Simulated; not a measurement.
Ni

```
CELL_PARAMETERS angstrom
3.32477 0.00000 0.00000
0.00000 0.00000 -3.51827
0.00000 3.71178 0.00000
ATOMIC_POSITIONS crystal
Ni 0.50000 0.50000 0.00000
Ni 0.00000 0.50000 0.50000
Ni 0.00000 0.00000 0.00000
Ni 0.50000 0.00000 0.50000
```

Space group Fmmm; changed on purpose from its base cell (strain +e along x and -e along y -0.0550, strain +e along z and -e/2 along x and y +0.0000); the SCF solution may not be the lowest one; PAW files of the earlier set (soft_1); spin-polarised.

Level of theory: DFT PBE, scalar-relativistic, plane waves, PAW.

In a PAW calculation such maps are meaningful between the atoms, not at the nuclei.

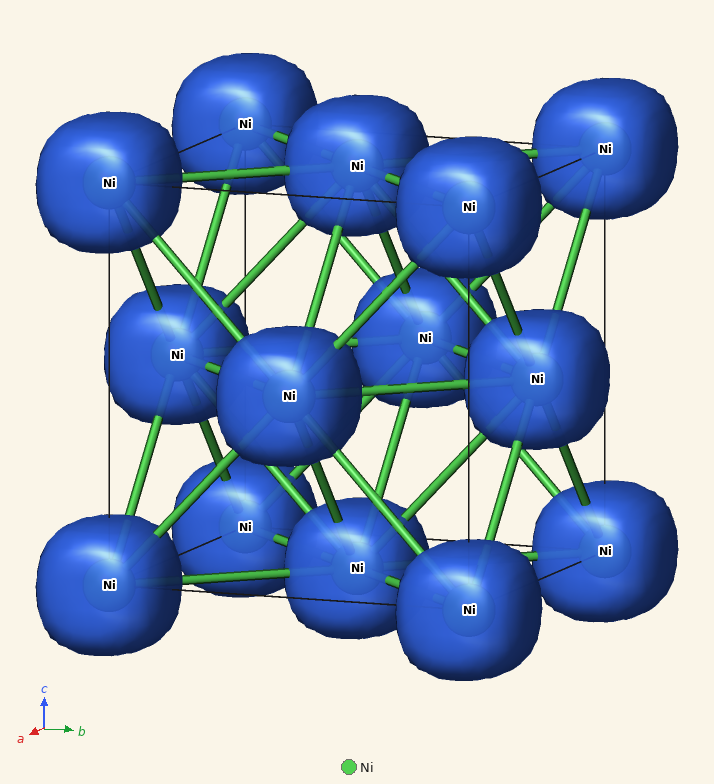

Figure 1. Isosurface of the spin density at +0.1 e/Å³ (blue), seen slightly off an axis. Sticks mark near contacts.

Question: Where is the spin, and how is it ordered?

Answer: The largest spin moments sit on Ni: +0.7 μB (×4) in one cell of 4 atoms: parallel main moments, as they must be, since the calculation's own cell holds one magnetic site. The cell of the calculation (1 atoms) carries 0.6 μB of net spin moment.

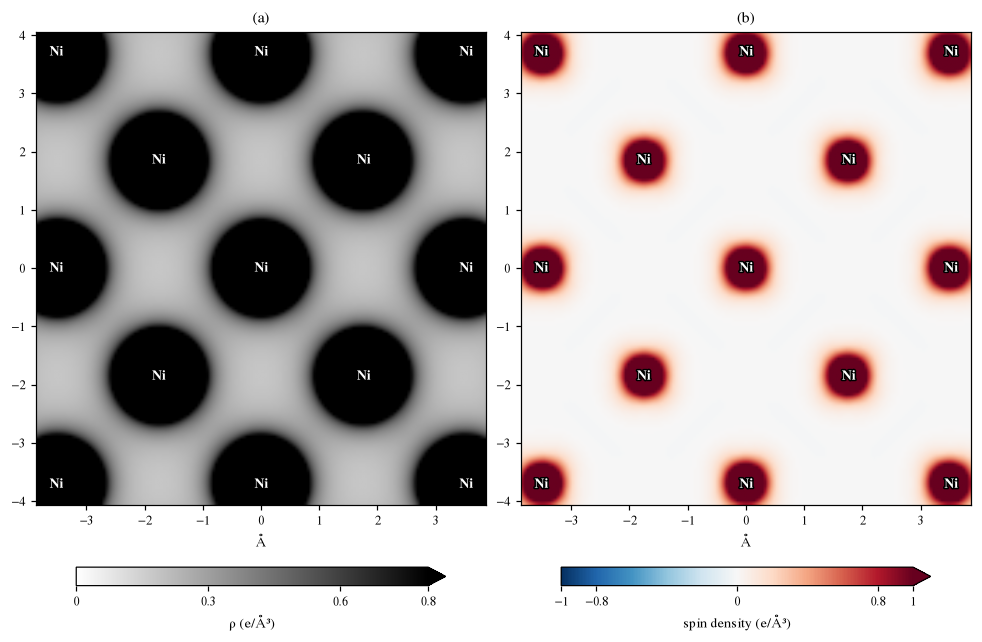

Figure 2. (a) valence charge density (pseudo); (b) spin density on the (100) plane of the conventional cell.

Question: Describe what can be read from this map.

Answer: The plane passes through Ni nuclei. Ni–Ni (2.56 Å): the density is about 0.3 e/Å³ at the midpoint. Between the atoms the lowest density in this plane is 0.18 e/Å³.

Time and hardware: the PBE single point behind this needed 2 min of wall time on one thread of Arm Neoverse N1, with a peak memory of 0.78 GiB. Command: `dft run input.yaml --threads 1 --pin off --max-ram 2048MiB --backend cpu --events-out ev --progress --plain --runs-dir out`. The host was shared with other jobs. The program was a development build.
